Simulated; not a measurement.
**Run report: CoBiO$_{3}$, single-point calculation (part 3 of 3)**

CoBiO$_{3}$ (5 atoms in the cell); DFT LDA+U, scalar-relativistic, plane waves, PAW, Ueff = 2 eV on Co atom 2 d, spin-polarised; cutoff 420 eV, 5×5×5 k-mesh, Gaussian smearing of 0.05 eV, collinear spins. The structure derives from a Materials Project entry. It belongs to a series of runs on one base structure; here: from atoms, default search.

Geometry of the input (Å; fractional positions):
```
3.7244  0.0000  0.0000
0.0000  3.7244  0.0000
0.0000  0.0000  4.0208
Bi 0.0000  0.0000  0.0510
Co 0.5000  0.5000  0.6228
O  0.5000  0.0000  0.6961
O  0.5000  0.5000  0.1626
O  0.0000  0.5000  0.6961
```

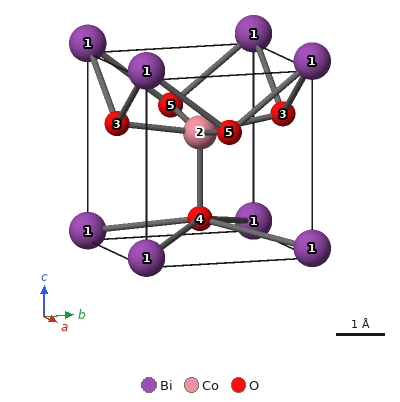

*The structure as given in the input (ball-and-stick view of the cell of the calculation, seen slightly off an axis; atoms are numbered from 1 in the order of the input).*

### Output, continued
```
SCF iter   1: F=—  HF=-18810.930609 eV  |F-HF|=—  |Δ(HF+E_count)|=         —  Δρ=1.61e-7 (↑1.31e-7 ↓1.61e-7)  dr2=4.57e-11  dr2_m=1.45e-12  M=0.000 μB ∫|m|=0.000 μB  ethr=7.80e-12  ⟨swp⟩=1.0  Hψ=28444  notcnv=0
spin=Collinear: Resta preconditioning applied to the charge; magnetization (m = ρ↑ − ρ↓) channel mixes plain (no charge-response kernel on spin).
SCF iter   2: F=—  HF=-18810.930656 eV  |F-HF|=—  |Δ(HF+E_count)|=   4.75e-5  Δρ=5.99e-3 (↑5.99e-3 ↓5.99e-3)  dr2=5.82e-2  dr2_m=6.17e-4  M=0.000 μB ∫|m|=0.160 μB  ethr=2.00e-6  ⟨swp⟩=1.0  Hψ=10156  notcnv=0
SCF iter   3: F=—  HF=-18810.930467 eV  |F-HF|=—  |Δ(HF+E_count)|=   1.90e-4  Δρ=1.57e-4 (↑1.57e-4 ↓1.57e-4)  dr2=1.41e-5  dr2_m=6.69e-6  M=-0.000 μB ∫|m|=0.026 μB  ethr=2.00e-6  ⟨swp⟩=1.0  Hψ=5609  notcnv=0
SCF iter   4: F=—  HF=-18810.930609 eV  |F-HF|=—  |Δ(HF+E_count)|=   1.42e-4  Δρ=6.83e-6 (↑6.83e-6 ↓6.83e-6)  dr2=7.63e-8  dr2_m=1.07e-10  M=0.000 μB ∫|m|=0.000 μB  ethr=2.00e-10  ⟨swp⟩=1.2  Hψ=5479  notcnv=0
an SCF along what the orbitals of the run's state read of its open shells (or to have them read: on a GPU, or by another smearing), with 6 of the crystal's symmetry operations given up (39 k-points in place of 18), reached no lower state that the run goes on to. This is no proof of a minimum
WARN: the starting moments were not kept: the SCF closed with an absolute magnetisation of 6.6e-7 μB, where they sum to 4 μB in size (1 site). That is at most 0.1 of that sum. Measured as dr2_m measures the in/out step, that magnetisation stands 2.4e-13 eV from none, at or under the dr2_threshold of 1.0e-7 eV: it is no larger than a step whose dr2_m would equal this threshold. The system may hold no moment; this SCF shows only that its start led to no more than that. To try another start: raise the starting moments (crystal.atoms[].spin, magnetization.per_species, magnetization.initial_magnetization, or on a non-collinear deck that types none of these the spinor_matrix: blocks that start its atoms; where the total moment is fixed, keep their sum and leave initial_magnetization as it is; typed ones take the place of any that the run laid by itself, positive ones on a crystal's lanthanoids without a Hubbard term where scf.initial_density.shell_occupations: [] is typed) or, if the notice of its spin-set hold's release reads "site moments contracting" or "site moments show no strong build", lengthen the hold (scf.mixing.spin_hold: { on: { confirm: 4 } }). Each may lead to a state that holds a moment. A second SCF, from the converged charge density, with the starting moments and any scf.initial_density.shell_occupations laid on it anew, would have followed, and was not run: the deck does not ask for one (magnetization.retry_lost_moments is false, the default). To let it run, set magnetization.retry_lost_moments: true and run the deck again, where that key's refused combinations let it; where memory then withholds it, that run's warning says so.
SCF converged after 34 iterations
Magnetization: 0.0000 μB (25.0000 up, 25.0000 down)
Absolute magnetization: 0.0000 μB (∫|ρ↑−ρ↓|, with the PAW one-centre terms)
Spin contamination: 0.0000 ħ² per cell (⟨S²⟩ above its minimum at these occupations)
Per-site moments (μB) at R_I (Å): [(-2.053133413917003e-8, 0.9677360285357663), (2.0088648086683407e-7, 0.7633414240356281), (2.54240986206051e-8, 0.7777220197111566), (3.27449452142668e-9, 0.7633414240356281), (2.5424098258256373e-8, 0.7777220197111566)]
Free energy (F): -18810.930609 eV
Harris-Foulkes:  -18810.930609 eV  (|F-HF|=2.55e-11)
Internal energy: -18810.930561 eV  (E = F + TS)
E sigma→0 (E₀):  -18810.930585 eV
Entropy (-TS):   -0.000048 eV (-0.010 meV/atom)
Fermi energy:    12.670248 eV
--- Per-component energies (eV) ---
  E_band       = -337.826936
  E_kinetic    = 1273.603886
  E_local      = -5766.513588  (includes V_loc(G=0)·N_el)
  E_nonlocal   = 1177.871661
  E_hartree    = 2246.203379
  E_xc         = -525.592825
  E_vxc        = -628.758076  (∫ρ·V_xc dr)
  E_hubbard    = 1.072489  (on-site DFT+U / exact-exchange correction)
  E_vhub       = -5.252967  (the Hubbard potential's part of the band-sum identity)
  E_paw        = -12242.498774  (= ΣΔE_a)
  E_vpaw       = -881.191175  (= ΣTr[D̂ρ^β])
  E_aug_tail   = 0.006724  (compensation charges beyond the density's cutoff)
  E_ewald      = -4975.787643
  E_core_change = 0.704130  (= ΣΔE_core)
  E_smearing   = -0.000048  (= −TS)
  E_closure    = -0.000000  (closes the sum)
  Σ components = -18810.930609   (vs F -18810.930609, Δ=0.00e0)
--- Forces (eV/Å), atoms counted from 1 ---
  atom   1  Bi     0.00000000     0.00000000    -0.07833696
  atom   2  Co    -0.00000000    -0.00000000    -0.13915513
  atom   3  O     -0.00000000    -0.00000000     0.05633494
  atom   4  O      0.00000000    -0.00000000     0.10477097
  atom   5  O      0.00000000    -0.00000000     0.05633494
  max |Σ_I F_I| component: 5.12e-5 eV/Å
--- Stress (GPa, compression-positive) ---
       -7.907037      -0.000000      -0.000000
       -0.000000      -7.907037      -0.000000
       -0.000000      -0.000000      -6.426290
  P = ⅓ Tr σ = -7.4135 GPa (-74.135 kbar)
--- Band table (eV; the first three rows and the last of 36) ---
  k-point 0 ↑: bands = ["-81.6666", "-45.3822", "-45.3457", "-45.3457", "-10.0329", "-9.9339", "-9.8780", "-9.8780", "-9.8280", "-7.2485", "-4.6776", "-4.2707", "3.5936", "6.4418", "6.4418", "7.2032", "9.4969", "9.4969", "9.6328", "10.1831", "10.1831", "10.2455", "10.3809", "11.7017", "11.7017", "12.9215", "12.9850", "16.8601", "19.0663", "19.0663", "21.3174", "21.5541", "22.7079"]
  k-point 1 ↑: bands = ["-81.6666", "-45.3824", "-45.3457", "-45.3457", "-10.0275", "-9.9215", "-9.8828", "-9.8828", "-9.8277", "-7.1162", "-4.6852", "-4.3767", "3.2391", "6.5290", "6.5290", "7.5546", "9.3430", "9.3430", "9.5620", "9.8787", "10.1642", "10.1642", "10.3808", "11.8862", "11.8862", "12.9744", "13.6095", "15.7839", "18.7078", "18.7078", "21.8024", "22.1846", "23.6996"]
  k-point 2 ↑: bands = ["-81.6666", "-45.3827", "-45.3456", "-45.3456", "-10.0187", "-9.9016", "-9.8906", "-9.8906", "-9.8271", "-6.8638", "-4.6975", "-4.5962", "2.8489", "6.6792", "6.6792", "7.3886", "9.1149", "9.1149", "9.4516", "10.1531", "10.1531", "10.3806", "10.5044", "12.1340", "12.1340", "12.9592", "14.0071", "14.4097", "18.2055", "18.2055", "22.7261", "23.5271", "25.5679"]
  k-point 17 ↓: bands = ["-81.6666", "-45.3825", "-45.3473", "-45.3473", "-10.0192", "-10.0182", "-9.9295", "-9.8402", "-9.8252", "-5.3209", "-5.0657", "-4.2651", "2.0942", "5.4027", "5.7127", "6.0309", "7.2437", "7.4086", "7.8668", "10.8758", "11.0636", "11.1427", "11.6260", "11.6951", "11.9006", "15.1400", "15.8186", "17.4315", "18.2080", "18.3022", "23.0556", "23.0744", "23.8576"]
Occupation matrices written to [file]
--- Löwdin populations: 5 sites ---
  site symbol       q [e]    m [muB]
     0     Bi     13.6534    -0.0000
     1     Co     15.9284     0.0000
     2      O      6.7152     0.0000
     3      O      6.7693    -0.0000
     4      O      6.7152     0.0000
  spilling = 0.004369 (of n_electrons = 50.000000)
--- Occupation matrices: 1 shell (run DFT+U table (all-electron-ortho-atomic); ε = 9.37e-5) ---
  Co1 d_3D: site group C4v (4mm)
  Co1 d_3D up     Tr n = 3.6990  λ = 0.380 0.385 0.973 0.973 0.989  [x2-y2 1.00 B1(1.00) | z2 1.00 A1(1.00) | 2× xz 0.50 E(1.00) | xy 1.00 B2(1.00)]
  Co1 d_3D dn     Tr n = 3.6990  λ = 0.380 0.385 0.973 0.973 0.989  [x2-y2 1.00 B1(1.00) | z2 1.00 A1(1.00) | 2× xz 0.50 E(1.00) | xy 1.00 B2(1.00)]
  Tr n, λ and their labels are of the run-group-symmetrised matrices; stabiliser: 16 of 16 elements of G0×{1,Θ} (closed), max defect 4.4e-7 at τ = 2.0e-5
```

### Key numbers

```csv
quantity,value
outcome,converged
space group (tolerance 0.01 Å),P4mm (99)
electrons treated,50
free energy,−18810.9306 eV
Fermi energy,12.670 eV
gap on the k-point mesh,0.20 eV
net moment of the cell,0.00 μB
integrated absolute moment,0.00 μB
pressure,−7.41 GPa
largest force (length of the vector),0.139 eV/Å
hardware,"4 threads of Arm Neoverse V1, 24 GiB of memory available, shared host"
wall time,40 s (CPU time 2.5 min)
peak memory,0.76 GiB
```

### Remarks

The program warns: some starting moments were not kept. Spin–orbit coupling is left out, which matters for Bi. The cell is under a tension of 7.4 GPa at this level, so it is not at its equilibrium volume.
